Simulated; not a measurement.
Input

```
crystal:
  lattice:
    - [-4.0192481781, 4.0192481781, 4.0192481781]
    - [4.0192481781, -4.0192481781, 4.0192481781]
    - [4.0192481781, 4.0192481781, -4.0192481781]
  atoms:
    - { symbol: Ba, position: [0.5, 0.5, 0.5] }
    - { symbol: Ba, position: [0.0, 0.0, 0.5] }
    - { symbol: Ba, position: [0.0, 0.5, 0.0] }
    - { symbol: Ba, position: [0.5, 0.0, 0.0] }
    - { symbol: Ti, position: [0.0, 0.5, 0.5], spin: 0.333 }
    - { symbol: Ti, position: [0.5, 0.0, 0.5] }
    - { symbol: Ti, position: [0.5, 0.5, 0.0] }
    - { symbol: Ti, position: [0.0, 0.0, 0.0], spin: 0.333 }
    - { symbol: H, position: [0.0, 0.25, 0.25], spin: 0.333 }
    - { symbol: O, position: [0.5, 0.75, 0.25] }
    - { symbol: O, position: [0.5, 0.25, 0.75] }
    - { symbol: O, position: [0.0, 0.75, 0.75] }
    - { symbol: O, position: [0.25, 0.0, 0.25] }
    - { symbol: O, position: [0.75, 0.5, 0.25] }
    - { symbol: O, position: [0.75, 0.0, 0.75] }
    - { symbol: O, position: [0.25, 0.5, 0.75] }
    - { symbol: O, position: [0.25, 0.25, 0.0] }
    - { symbol: O, position: [0.75, 0.75, 0.0] }
    - { symbol: O, position: [0.75, 0.25, 0.5] }
    - { symbol: O, position: [0.25, 0.75, 0.5] }
  host:
    lattice:
      - [4.0192481781, 0.0, 0.0]
      - [0.0, 4.0192481781, 0.0]
      - [0.0, 0.0, 4.0192481781]
    atoms:
      - { symbol: Ba, position: [0.5, 0.5, 0.5] }
      - { symbol: Ti, position: [0.0, 0.0, 0.0] }
      - { symbol: O, position: [0.5, 0.0, 0.0] }
      - { symbol: O, position: [0.0, 0.5, 0.0] }
      - { symbol: O, position: [0.0, 0.0, 0.5] }
basis:
  ecutwfc: 420
  xc_grid: 2
kpoints:
  mp_grid: { grid: [3, 3, 3], shift: [0.0, 0.0, 0.0] }
hamiltonian:
  xc: pbe
scf:
  occupations: { method: gaussian, width: 0.01 }
output:
  forces: true
  stress: false
  eigenvalues: true
  populations: true
  charged_corrections: { defect_position: [0.0, 0.25, 0.25] }
  write_density: true
  write_potential: true
  elf: true
  volumetric_format: npy
magnetization:
  spin_polarized: true
relax:
  adjacent_minimum: "off"
  f_tol: 0.025
  max_steps: 45
```

Launched as:

```sh
dft run input.yaml --threads 2 --pin off --max-ram 5120MiB --backend cpu --events-out ev --progress --plain --runs-dir out
```

The fields are those of the relaxed geometry.

Spin-polarised.

Theory: DFT PBE, scalar-relativistic, plane waves, PAW.

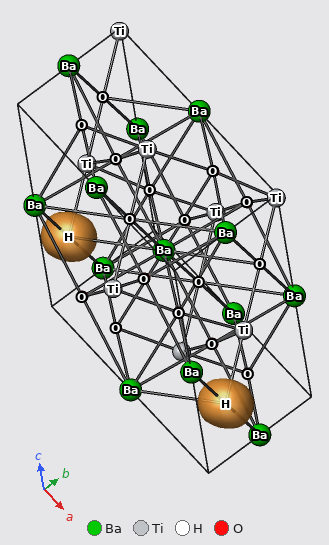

Ba4Ti4HO11 (cell with a defect). Isosurface of the ELF at 0.9 (orange), seen slightly off an axis. Only the valence region is drawn (cores and ρ < 0.01 e/Å³ removed). Sticks mark near contacts.

In a PAW calculation such maps are meaningful between the atoms, not at the nuclei.

Describe the localisation domains.

At this value the surface marks out one region around a hydrogen nucleus, counted in one cell of 20 atoms. Any copies at cell faces, edges or corners count once.

Values along some short contacts:
Ti–O (1.91 Å): the ELF peaks at about 0.80 in the valence shell of O, 0.6 Å from its nucleus, and is about 0.20 at the midpoint: no localised pair shows between them. Ti–H (2.11 Å): the ELF climbs to about 1 towards the hydrogen.

Does the calculation make it a metal, or give it a gap?

It is gapless in this calculation (a metal or semimetal).

A run of the PBE relaxation behind this (20 atoms in its input) took 62 s of wall time on 2 threads of Intel Xeon 6975P-C (Granite Rapids), with a peak memory of 0.91 GiB. The machine was shared, so the time is rough. The program was a development build.
